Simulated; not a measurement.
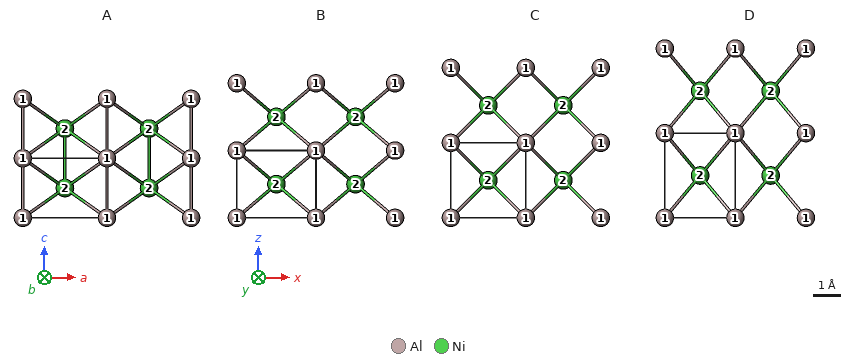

A scan of solid AlNi (Pm-3m) along one coordinate. x, y and z are the Cartesian axes of the input. A ball-and-stick model of the cell of the calculation, repeated 2 × 2 × 2 with one cell outlined, seen along the b axis.

Theory: DFT PBE, scalar-relativistic, plane waves, PAW. Settings: plane-wave cutoff 420 eV; k-point mesh 18 × 18 × 18; occupations gaussian; smearing width 0.15 eV; no spin polarisation. Energies (free energies at the smearing named) are counted from the cell as listed in its source, which wasn't relaxed.

What is being scanned?

Answer. The ratio of the cell's length along z to its lengths across, counted as 1 for the reference, is changed at fixed volume (a tetragonal or Bain path), with the atoms kept at their fractional coordinates. In the frames the relative ratio is 0.707 (A), 0.85 (B), 1.00 (C), 1.20 (D). Their energies are 523 meV/atom, 70 meV/atom, 0 meV/atom, 43 meV/atom.

Run times: 9 of the runs behind this (PBE single point; inputs of 2 atoms) needed 9.1 to 12 s of wall time each (median 10 s), on one thread of Intel Xeon at 2.5 GHz (Skylake/Cascade Lake), where recorded. Some hosts were shared, and the program was a development build.
